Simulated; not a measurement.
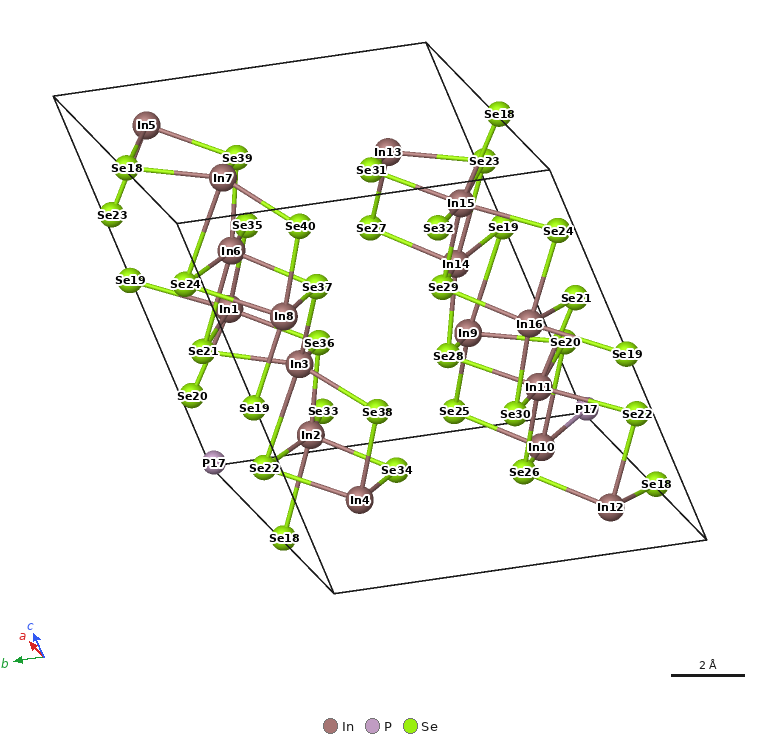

Figure 1. The input geometry (ball-and-stick view of the cell of the calculation, seen at an oblique angle; atoms are numbered from 1 in the order of the input). An atom can appear more than once, as a periodic image.

## Run report: In₁₆PSe₂₃ (charge −1), single-point calculation (part 1 of 2)

In₁₆PSe₂₃ (defect cell, 40 atoms in the cell, total charge −1), computed with DFT PBE, scalar-relativistic, plane waves, PAW, spin-polarised.

The structure derives from a Materials Project entry. Figures and captions count atoms from 1; the log counts them from 0 in places.

## Output
```
Engine: dft, aarch64-unknown-linux-gnu
Pseudopotentials: kind: paw
Pseudopotential: In, paw, valence charge 13, recommended cutoff 420 eV (normal), In.paw
Pseudopotential: P, paw, valence charge 5, recommended cutoff 420 eV (normal), P.paw
Pseudopotential: Se, paw, valence charge 16, recommended cutoff 420 eV (normal), Se.paw
Functional definition: PBE
  parameter kappa = 0.804
  parameter beta = 0.06672455060314922
  exchange = pbe_x(kappa = kappa, mu = beta*pi^2/3)
  correlation = pbe_c(beta = beta)
Crystal: 40 atoms, lattice volume = 1080.427 Å³
Basis set: ecut = 420 eV, 21121 PW (Γ), exchange–correlation on 108×144×192 points (8 copies of the dense FFT grid, shifted against one another)
Bands: 351, of which v1, the nominal top of the filled ones, is band 291 counted from 1 (290 counted from 0)
Symmetry: 1 space group operations
Space group: P1 (ITA 1), of the structure as read, at distance tolerance 1.0e-4 Å
Magnetic group: BNS 1.1 (UNI 1), of the structure as read, at distance tolerance 1.0e-4 Å
k-points: 2
Non-local potential: In, projectors of the file, l = 0: 2, l = 1: 2, l = 2: 2, l = 3: 2
Non-local potential: P, projectors of the file, l = 0: 2, l = 1: 2, l = 2: 2
Non-local potential: Se, projectors of the file, l = 0: 2, l = 1: 2, l = 2: 3, l = 3: 1
PAW form: soft (Blöchl's): semilocal exchange-correlation on the pseudo side does not see the compensation charge
PAW one-centre angular grid: In, 590 points (default); XC on 64 Gauss nodes
PAW one-centre angular grid: P, 110 points (default); XC on 64 Gauss nodes
PAW one-centre angular grid: Se, 590 points (default); XC on 64 Gauss nodes
Initial density: superposition of atomic densities (chi_scale 0.1, normalization cell, long waves kept (reshape's long-wave potential 0.33 eV rms))
Starting moments: Σ|m| = 1.64 μB on 8 of 40 sites
Initial wavefunctions: pseudopotential atomic-orbital guess
Functional: x = pbe(κ = 0.804, μ = 0.2195149727645171), c = pbe(β = 0.06672455060314922)
SCF iter   1: F=—  HF=-216124.487007 eV  |F-HF|=—  |Δ(HF+E_count)|=         —  Δρ=1.76e-2 (↑1.68e-2 ↓1.76e-2)  dr2=2.06e1  dr2_m=1.91e-1  M=0.000 μB ∫|m|=0.183 μB  β_m=0.30  ethr=3.10e-3  ⟨swp⟩=6.0  Hψ=5495  notcnv=0  defer=22
preconditioner: auto → Resta (q_TF=auto, 2.461 Å⁻¹)  ε∞=3.4  [insulator: Δε(μ)=0.966 eV  Ē_g=13.654 eV  σ=0.050 eV  W_gap=1.00  n_scr=276 (ndim 8)  ℏωp=21.2 eV  f_vac=0.066  D(μ)=0.00/eV (n_scr^D=0)  ε∞_Penn≈3.4]
spin=Collinear: Resta preconditioning applied to the charge; magnetization (m = ρ↑ − ρ↓) channel mixes plain (no charge-response kernel on spin).
SCF iter   2: F=—  HF=-216121.526667 eV  |F-HF|=—  |Δ(HF+E_count)|=    2.96e0  Δρ=1.26e-2 (↑1.22e-2 ↓1.26e-2)  dr2=5.76e0  dr2_m=9.48e-2  M=0.000 μB ∫|m|=0.144 μB  β_m=0.30  ethr=3.10e-3  ⟨swp⟩=2.0  Hψ=1638  notcnv=0  defer=220
SCF iter   3: F=—  HF=-216120.314131 eV  |F-HF|=—  |Δ(HF+E_count)|=    1.21e0  Δρ=6.63e-3 (↑6.56e-3 ↓6.63e-3)  dr2=1.22e0  dr2_m=4.71e-2  M=0.000 μB ∫|m|=0.119 μB  β_m=0.30  ethr=9.89e-4  ⟨swp⟩=3.0  Hψ=1506  notcnv=0  defer=220
SCF iter   4: F=—  HF=-216120.023424 eV  |F-HF|=—  |Δ(HF+E_count)|=   2.91e-1  Δρ=2.03e-3 (↑1.79e-3 ↓2.03e-3)  dr2=8.66e-2  dr2_m=2.36e-2  M=0.000 μB ∫|m|=0.091 μB  β_m=0.30  ethr=2.09e-4  ⟨swp⟩=3.2  Hψ=1962  notcnv=0  defer=208
SCF iter   5: F=—  HF=-216120.025719 eV  |F-HF|=—  |Δ(HF+E_count)|=   2.29e-3  Δρ=1.26e-3 (↑1.26e-3 ↓1.26e-3)  dr2=1.77e-2  dr2_m=1.18e-2  M=0.000 μB ∫|m|=0.072 μB  β_m=0.30  ethr=1.49e-5  ⟨swp⟩=2.0  Hψ=1508  notcnv=0  defer=208
SCF iter   6: F=—  HF=-216120.035026 eV  |F-HF|=—  |Δ(HF+E_count)|=   9.31e-3  Δρ=8.62e-4 (↑8.62e-4 ↓8.34e-4)  dr2=4.69e-3  dr2_m=5.94e-3  M=0.000 μB ∫|m|=0.056 μB  β_m=0.30  ethr=3.04e-6  ⟨swp⟩=3.5  Hψ=2481  notcnv=0  defer=208
SCF iter   7: F=—  HF=-216120.040295 eV  |F-HF|=—  |Δ(HF+E_count)|=   5.27e-3  Δρ=5.94e-4 (↑5.94e-4 ↓5.31e-4)  dr2=1.42e-3  dr2_m=2.99e-3  M=0.000 μB ∫|m|=0.044 μB  β_m=0.30  ethr=8.07e-7  ⟨swp⟩=2.0  Hψ=1579  notcnv=0  defer=208
Mixer restart at iter 7: flushing history
spin-set hold released at iteration 7 (site moments contracting): the magnetisation degrees of freedom join the quasi-Newton model from the next iteration; the mixer history was flushed
SCF iter   8: F=—  HF=-216120.040798 eV  |F-HF|=—  |Δ(HF+E_count)|=   5.03e-4  Δρ=4.10e-4 (↑4.10e-4 ↓3.86e-4)  dr2=4.02e-4  dr2_m=1.51e-3  M=0.000 μB ∫|m|=0.035 μB  β_m=0.61  ethr=2.44e-7  ⟨swp⟩=2.0  Hψ=1488  notcnv=0  defer=208
SCF iter   9: F=—  HF=-216120.041806 eV  |F-HF|=—  |Δ(HF+E_count)|=   1.01e-3  Δρ=8.47e-5 (↑8.47e-5 ↓5.59e-5)  dr2=3.75e-4  dr2_m=3.17e-5  M=0.000 μB ∫|m|=0.012 μB  β_m=0.58  ethr=6.91e-8  ⟨swp⟩=2.2  Hψ=1765  notcnv=0  defer=208
SCF iter  10: F=—  HF=-216120.041860 eV  |F-HF|=—  |Δ(HF+E_count)|=   5.37e-5  Δρ=2.37e-5 (↑2.37e-5 ↓2.32e-5)  dr2=2.11e-5  dr2_m=3.06e-6  M=0.000 μB ∫|m|=0.006 μB  β_m=0.79  ethr=6.45e-8  ⟨swp⟩=2.0  Hψ=1503  notcnv=0  defer=208
SCF iter  11: F=—  HF=-216120.042423 eV  |F-HF|=—  |Δ(HF+E_count)|=   5.63e-4  Δρ=8.64e-6 (↑8.07e-6 ↓8.64e-6)  dr2=7.24e-6  dr2_m=1.91e-7  M=0.000 μB ∫|m|=0.001 μB  β_m=0.75  ethr=3.63e-9  ⟨swp⟩=3.0  Hψ=2644  notcnv=0  defer=208
SCF iter  12: F=—  HF=-216120.042429 eV  |F-HF|=—  |Δ(HF+E_count)|=   6.12e-6  Δρ=2.79e-6 (↑2.64e-6 ↓2.79e-6)  dr2=9.68e-7  dr2_m=8.50e-9  M=-0.000 μB ∫|m|=0.000 μB  β_m=0.74  ethr=1.24e-9  ⟨swp⟩=2.0  Hψ=2360  notcnv=0  defer=208
SCF iter  13: F=—  HF=-216120.042430 eV  |F-HF|=—  |Δ(HF+E_count)|=   9.65e-7  Δρ=1.14e-6 (↑1.11e-6 ↓1.14e-6)  dr2=8.91e-8  dr2_m=6.15e-9  M=-0.000 μB ∫|m|=0.000 μB  β_m=0.76  ethr=1.72e-11  ⟨swp⟩=12.2  Hψ=9270  notcnv=0
SCF iter  14: F=—  HF=-216120.042430 eV  |F-HF|=—  |Δ(HF+E_count)|=   1.23e-7  Δρ=7.09e-7 (↑7.09e-7 ↓6.08e-7)  dr2=1.72e-8  dr2_m=2.63e-9  M=-0.000 μB ∫|m|=0.000 μB  β_m=0.84  ethr=1.53e-11  ⟨swp⟩=3.0  Hψ=3736  notcnv=0
SCF iter  15: F=-216120.042430 eV  HF=-216120.042430 eV  |F-HF|=1.95e-9  |Δ(HF+E_count)|=   3.79e-8  Δρ=2.81e-7 (↑1.97e-7 ↓2.81e-7)  dr2=3.57e-9  dr2_m=2.63e-10  M=-0.000 μB ∫|m|=0.000 μB  ethr=2.96e-12  ⟨swp⟩=3.0  Hψ=3736  notcnv=0
SCF 1 converged in 15 iterations: F = -216120.042430 eV  dr2 = 3.57e-9
  greatest PAW one-centre occupation: 1.000 electrons in one spin orbital (limit 2), on the Se atom at site 27 (counted from 0), in its partial waves of l = 2
```

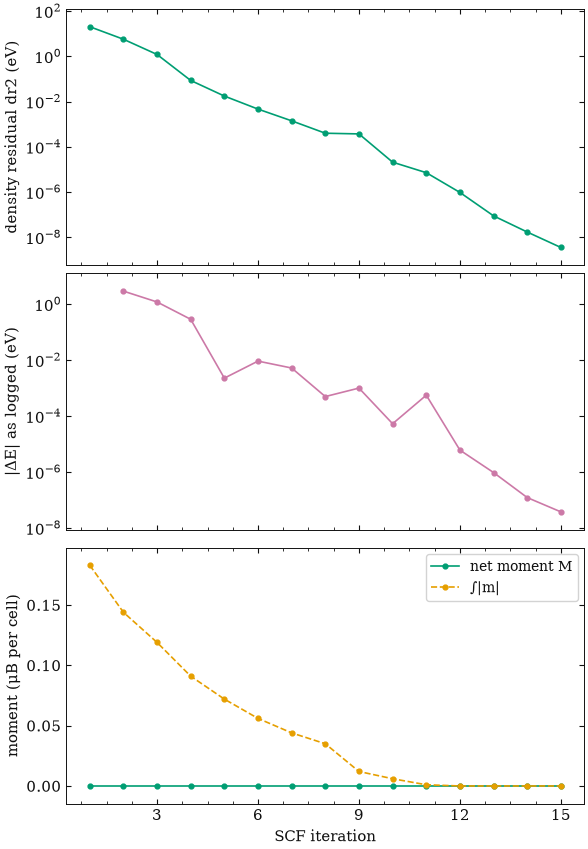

Figure 2. Convergence of the self-consistent field: density residual dr2, size of the energy change and magnetic moment against the SCF iteration. The residual falls at every step. The net moment stays at 0.0 μB per cell, and ∫|m| falls to zero.

```
WARN: the starting moments were not kept: the SCF closed with an absolute magnetisation of 5.9e-5 μB, where they sum to 1.64 μB in size (8 sites). That is at most 0.1 of that sum. Measured as dr2_m measures the in/out step, that magnetisation stands 8.0e-11 eV from none, at or under the dr2_threshold of 1.0e-7 eV: it is no larger than a step whose dr2_m would equal this threshold. The system may hold no moment; this SCF shows only that its start led to no more than that. To try another start: raise the starting moments (crystal.atoms[].spin, magnetization.per_species, magnetization.initial_magnetization, or on a non-collinear deck that types none of these the spinor_matrix: blocks that start its atoms; where the total moment is fixed, keep their sum and leave initial_magnetization as it is; typed ones take the place of any that the run laid by itself, positive ones on a crystal's lanthanoids without a Hubbard term where scf.initial_density.shell_occupations: [] is typed) or, if the notice of its spin-set hold's release reads "site moments contracting" or "site moments show no strong build", lengthen the hold (scf.mixing.spin_hold: { on: { confirm: 4 } }). Each may lead to a state that holds a moment. A second SCF, from the converged charge density, with the starting moments and any scf.initial_density.shell_occupations laid on it anew, would have followed, and was not run: the deck does not ask for one (magnetization.retry_lost_moments is false, the default). To let it run, set magnetization.retry_lost_moments: true and run the deck again, where that key's refused combinations let it; where memory then withholds it, that run's warning says so.
SCF converged after 15 iterations
Magnetization: -0.0000 μB (291.0000 up, 291.0000 down)
Absolute magnetization: 0.0001 μB (∫|ρ↑−ρ↓|, with the PAW one-centre terms)
Spin contamination: 0.0000 ħ² per cell (⟨S²⟩ above its minimum at these occupations)
Per-site moments (μB) at R_I (Å): [(1.8181178656652388e-7, 1.109181302213134), (1.8173840076189463e-7, 1.085771175123061), (-1.1100533453376894e-8, 1.0817502046169267), (7.845522315413288e-7, 1.0812301579881716), (5.111636494821772e-7, 1.0909967701682541), (-4.135959105291479e-8, 1.0822653562862004), (-4.0723075176193133e-7, 1.0776602295293907), (-3.836803088449116e-8, 1.1070772270554343), (-4.315560971208326e-8, 1.0761177740807575), (7.279705801429216e-7, 1.0570331483462891), (5.3402365930608396e-8, 1.1096513030649422), (-3.956871822424137e-8, 1.112863900434672), (-4.184721861894207e-7, 1.072438424835511), (5.886085220746487e-9, 1.0812143776300467), (-9.250360841662916e-8, 1.108367373280989), (7.061271747031413e-8, 1.1094337189944183), (-1.1493367646697525e-5, 1.0570331483462891), (5.302490263612665e-7, 1.1074697218415888), (2.591775228660158e-7, 1.1188515460513828), (-1.3021845808423505e-7, 1.1131895106279097), (2.0663804941529117e-7, 1.1153217596687302), (3.180774606521197e-7, 1.1181860748096153), (5.823909917862358e-7, 1.1069791264475806), (2.315320588001954e-7, 1.116350366257087), (1.2245139654625239e-6, 1.0856578129543968), (1.4075945229811442e-6, 1.0797587412268415), (3.4578375955846613e-7, 1.0802240126392688), (-4.20113693115842e-8, 1.0883843345265598), (1.383409533820464e-7, 1.0812143776300467), (5.4649846067867205e-9, 1.0761177740807575), (1.1072441218969306e-6, 1.0833541165143385), (1.1829003000399784e-6, 1.072438424835511), (-9.331133885625456e-7, 1.085771175123061), (1.1839907096530095e-6, 1.086048594881743), (8.776758774212252e-8, 1.0822653562862004), (1.992957974390547e-7, 1.0852458022647633), (-2.5746992902935675e-8, 1.0892770411157426), (4.055895561615169e-7, 1.0817502046169267), (7.258493486049629e-7, 1.0858203736124692), (1.0350431219549245e-6, 1.0776602295293907)]
Free energy (F): -216120.042430 eV
Harris-Foulkes:  -216120.042430 eV  (|F-HF|=1.95e-9)
Internal energy: -216120.042430 eV  (E = F + TS)
E sigma→0 (E₀):  -216120.042430 eV
Fermi energy:    7.842648 eV
--- Per-component energies (eV) ---
  E_band       = -9733.212765
  E_kinetic    = 6701.593708
  E_local      = -81302.439002  (includes V_loc(G=0)·N_el)
  E_nonlocal   = -7778.573599
  E_hartree    = 38208.388345
  E_xc         = -5903.740112
  E_vxc        = -3909.897276  (∫ρ·V_xc dr)
  E_paw        = -111032.436086  (= ΣΔE_a)
  E_vpaw       = 139.339146  (= ΣTr[D̂ρ^β])
  E_aug_tail   = -0.013295  (compensation charges beyond the density's cutoff)
  E_ewald      = -55012.822389
  E_smearing   = -0.000000  (= −TS)
  E_closure    = -0.000000  (closes the sum)
  E_deformation_potential = -13.423719  (in the stress; not in F)
  Σ components = -216120.042430   (vs F -216120.042430, Δ=0.00e0)
--- Forces (eV/Å), atoms counted from 1 ---
  atom   1  In    -0.05736645    -0.04782364     0.06443234
  atom   2  In    -0.35223880     0.15224909    -0.12696785
  atom   3  In    -0.05055431    -0.01733609     0.02708429
  atom   4  In    -0.27887152    -0.60046486     0.10025368
  atom   5  In     0.51309551     0.43485591     0.14230416
  atom   6  In     0.05716925    -0.01659509     0.05170597
  atom   7  In     0.11565946     0.03079603     0.10672908
  atom   8  In     0.04591316     0.03622296     0.04032616
  atom   9  In    -0.10625191    -0.11928089     0.00187325
  atom  10  In    -0.17836995     0.17523954    -0.24371312
  atom  11  In    -0.10880554    -0.01074041    -0.07558636
  atom  12  In     0.00547421    -0.53013226    -0.19715044
  atom  13  In     0.21614025     0.19602887    -0.10048014
  atom  14  In     0.00877163     0.01179775    -0.03690688
  atom  15  In     0.17162283     0.03345732    -0.01424236
  atom  16  In     0.00820879    -0.00770959    -0.05106359
  atom  17  P     -0.29603215     0.30423639     0.53142524
  atom  18  Se    -0.19649537     0.00470676    -0.02432405
  atom  19  Se    -0.04763466     0.04863201    -0.01303254
  atom  20  Se     0.15119232     0.05563813    -0.00350946
  atom  21  Se     0.04843669     0.01019840     0.01794824
  atom  22  Se     0.08439143     0.16986817     0.00521540
  atom  23  Se    -0.11971521    -0.08187663     0.03707152
  atom  24  Se     0.00190747    -0.01791967     0.00237522
  atom  25  Se     0.09954846     0.07186204     0.08468745
  atom  26  Se     0.07987492    -0.02371426     0.04852460
  atom  27  Se    -0.03759791    -0.04090310    -0.01741250
  atom  28  Se     0.03955335     0.02466968     0.03003109
  atom  29  Se     0.01335541    -0.01835281     0.04265256
  atom  30  Se     0.01287980     0.03357834     0.00272195
  atom  31  Se    -0.07820313    -0.03992427     0.07299486
  atom  32  Se    -0.18925861     0.01985943     0.15295077
  atom  33  Se     0.48529076    -0.25335572    -0.46631008
  atom  34  Se    -0.02003647     0.01890785    -0.06996266
  atom  35  Se    -0.04948657    -0.00007418    -0.03341947
  atom  36  Se     0.10270206    -0.00342172    -0.01866740
  atom  37  Se     0.01143310    -0.00708140    -0.01110071
  atom  38  Se     0.04814628     0.05424902    -0.01503949
  atom  39  Se    -0.05342637    -0.05791145    -0.00782466
  atom  40  Se    -0.10041677     0.00756391    -0.03658925
  max |Σ_I F_I| component: 5.44e-6 eV/Å
--- Band table (eV) ---
  k-point 0 ↑: bands = ["-39.7372", "-39.7301", "-39.7202", "-39.7154", "-39.7122", "-39.7121", "-39.7000", "-39.6991", "-39.6942", "-39.6928", ... 141 levels left out ..., "-6.8964", "-6.8956", "-6.8908", "-6.8854", "-6.8797", "-6.8767", "-6.8733", "-6.8670", "-6.8624", "-6.8582", "-6.8548", "-6.8524", "-6.8485", "-6.8478", "-6.8415", "-6.8391", "-6.8370", "-6.8335", "-6.8303", "-6.8248", "-6.8186", "-6.8167", "-6.8104", "-6.8014", "-6.7791", "-6.7632", "-6.7531", "-6.7477", "-6.7275",
      "-6.6981", "-6.6915", "-6.6750", "-6.6657", "-6.6550", "-6.6493", "-6.6159", "-6.6018", "-6.5937", "-6.5795", "-6.5676", "-6.5531", "-6.5507", "-6.5192", "-6.5113", "-5.9532", "-5.4991", "-5.3717", "-5.3605", "-5.0311", "-4.9771", "-4.9729", "-4.9313", "-4.8865", "-4.8369", "-4.6827", "-4.5180", "-4.4716", "-4.4189", "-4.3781", "-4.3407", "-4.3040", "-4.2461", "-4.2175", "-4.1384", "-4.0933", "-4.0277", "-3.9518", "-1.6313", "1.2950",
      "1.3381", "1.4232", "1.5734", "1.7302", "1.8773", "1.9213", "1.9559", "2.0156", "2.0777", "2.1063", "2.1507", "2.2793", "2.8496", "2.9609", "3.1747", "3.2127", "3.2844", "3.5659", "3.6866", "3.7491", "3.8845", "3.9464", "4.2302", "4.2696", "4.5581", "4.6370", "4.6739", "4.7520", "4.7778", "4.8376", "4.9469", "4.9746", "5.0004", "5.0612", "5.0928", "5.1024", "5.1482", "5.2262", "5.2920", "5.3858",
      "5.5063", "5.5896", "5.6254", "5.6582", "5.7326", "5.7912", "5.8523", "5.8928", "5.9338", "6.1268", "6.1317", "6.1989", "6.2260", "6.3218", "6.3319", "6.3902", "6.4738", "6.5313", "6.5796", "6.5864", "6.6816", "6.7320", "6.7394", "6.7609", "6.7830", "6.8127", "6.8357", "6.8801", "7.0237", "7.1580", "7.6216", "8.0637", "8.1543", "8.3073", "8.5360", "9.1197", "9.1853", "9.2113", "9.2516", "9.3114",
      "9.4132", "9.6778", "9.7269", "9.7977", "9.9350", "9.9546", "10.1191", "10.4352", "10.6205", "10.6833", "11.0355", "11.3531", "11.4804", "11.6981", "11.9821", "12.1304", "12.1414", "12.1876", "12.2324", "12.2783", "12.3096", "12.3241", "12.4082", "12.4485", "12.4766", "12.5358", "12.5991", "12.6361", "12.6695", "12.7100", "12.7732", "12.8836", "12.9808", "13.0153", "13.0506", "13.1115", "13.1359", "13.1843", "13.2454", "13.2808",
      "13.2951", "13.3647", "13.5388", "13.7030", "13.7616", "13.8061", "13.9937", "14.0831", "14.1271", "14.4093", "14.4455"]
```

Cost: the run behind this (40 atoms in its input) needed 74 s of wall time on 8 threads of Arm Neoverse V2, with a peak memory of 5.6 GiB. Launch command: `dft run input.yaml --threads 8 --pin off --max-ram 16384MiB --backend cpu --events-out ev --progress --plain --runs-dir out`. The host was shared, so the time is rough. The program was a development build.
